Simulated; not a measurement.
# SiRh: which structure is lowest, part 4 of 4

Aim: relax 2 candidate structures of SiRh by the same steps and rank them by energy.

DFT PBE, scalar-relativistic, plane waves, PAW. Earlier steps stand in the parts before.

### 9 Variant: n_extra_bands 2

input.yaml reads:

```yaml
crystal:
  lattice:
    - [4.7181654669, 0.0, 0.0]
    - [0.0, 4.7181654669, 0.0]
    - [0.0, 0.0, 4.7181654669]
  atoms:
    - { symbol: Si, position: [0.1581013058, 0.3418986942, 0.6581013058] }
    - { symbol: Si, position: [0.3418986942, 0.6581013058, 0.1581013058] }
    - { symbol: Si, position: [0.6581013058, 0.1581013058, 0.3418986942] }
    - { symbol: Si, position: [0.8418986942, 0.8418986942, 0.8418986942] }
    - { symbol: Rh, position: [0.8469912581, 0.6530087419, 0.3469912581] }
    - { symbol: Rh, position: [0.6530087419, 0.3469912581, 0.8469912581] }
    - { symbol: Rh, position: [0.3469912581, 0.8469912581, 0.6530087419] }
    - { symbol: Rh, position: [0.1530087419, 0.1530087419, 0.1530087419] }
basis:
  ecutwfc: 420
kpoints:
  mp_grid: { grid: [8, 8, 8] }
hamiltonian:
  xc: pbe
scf:
  occupations: { method: gaussian, width: 0.1 }
  n_extra_bands: 2
output:
  forces: true
  eigenvalues: true
  stress: true
relax:
  adjacent_minimum: "off"
  f_tol: 0.01
  max_steps: 80
  cell: { stress_tol: 0.05 }
```

Command:

```sh
> dft run input.yaml --threads 1 --pin off --max-ram 2560MiB --backend cpu --events-out ev --progress --plain --runs-dir out
```

Output (excerpt; [...] marks lines left out):

```text
Warning: RAYON_NUM_THREADS=1 ignored (pool sized by the plan → 1); use --threads N
scf.n_extra_bands = 2 over 42 filled bands (N_el = 84.0): the run solves 44 bands
[...]
Pseudopotentials: kind: paw
Pseudopotential: Si, paw, valence charge 4, recommended cutoff 420 eV (normal), Si.paw
Pseudopotential: Rh, paw, valence charge 17, recommended cutoff 420 eV (normal), Rh.paw
Functional definition: PBE
[...]
Crystal: 8 atoms, lattice volume = 105.031 Å³
[...]
    - { symbol: Si, position: [0.6581796955904127, 0.15817969559041262, 0.3418203044095874] }
    - { symbol: Si, position: [0.8418203044095874, 0.8418203044095874, 0.8418203044095874] }
    - { symbol: Rh, position: [0.8477784898252597, 0.6522215101747404, 0.34777848982525966] }
    - { symbol: Rh, position: [0.6522215101747404, 0.34777848982525966, 0.8477784898252597] }
    - { symbol: Rh, position: [0.34777848982525966, 0.8477784898252597, 0.6522215101747404] }
    - { symbol: Rh, position: [0.1522215101747403, 0.1522215101747403, 0.1522215101747403] }
```

Run time: 80 s. Hardware: 1 thread of Arm Neoverse V2, shared host; peak memory 0.42 GiB.

```tsv
run	ending	energy change	pressure (GPa)	gap (eV)	force (eV/Å)	cycles	time
step 8	converged	0	0.0	0.00	0.00	-	1.7 min
variant	converged	0.0 meV/atom	0.0	0.00	0.00	-	80 s
```

Same state: the changed band count leaves the energy within 0.5 meV/atom.

### 10 Ranking

The summary covers parts 1 to 4.

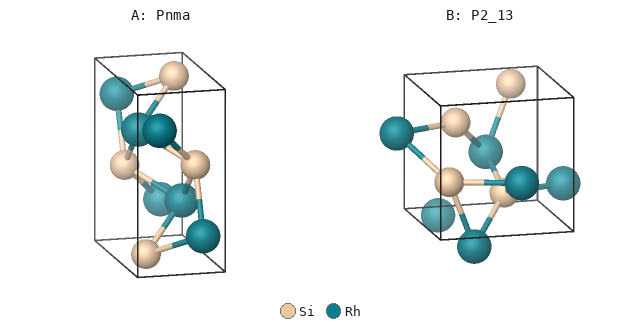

The relaxed structures, one cell each, at one scale.

Formation energies count from the elements, computed with the same settings in runs not shown here.

| candidate | start | space group at the end | atoms | volume (Å³/atom) | energy above the lowest (meV/atom) | gap on the mesh (eV) | formation energy (eV/atom) |
| --- | --- | --- | --- | --- | --- | --- | --- |
| A | structure listed in a database for this formula (Pnma, No. 62) | Pnma | 8 | 13.92 | 0.0 | 0.00 | -0.816 |
| B | structure listed in a database for this formula (P2_13, No. 198) | P2_13 | 8 | 13.13 | 27.0 | 0.00 | -0.789 |

What this shows: The lowest is A, in Pnma; B follows 27 meV/atom higher. Other structures, not tried here, may lie lower. With -0.82 eV/atom the lowest lies under the elements, which doesn't yet make it stable against other compounds of them.
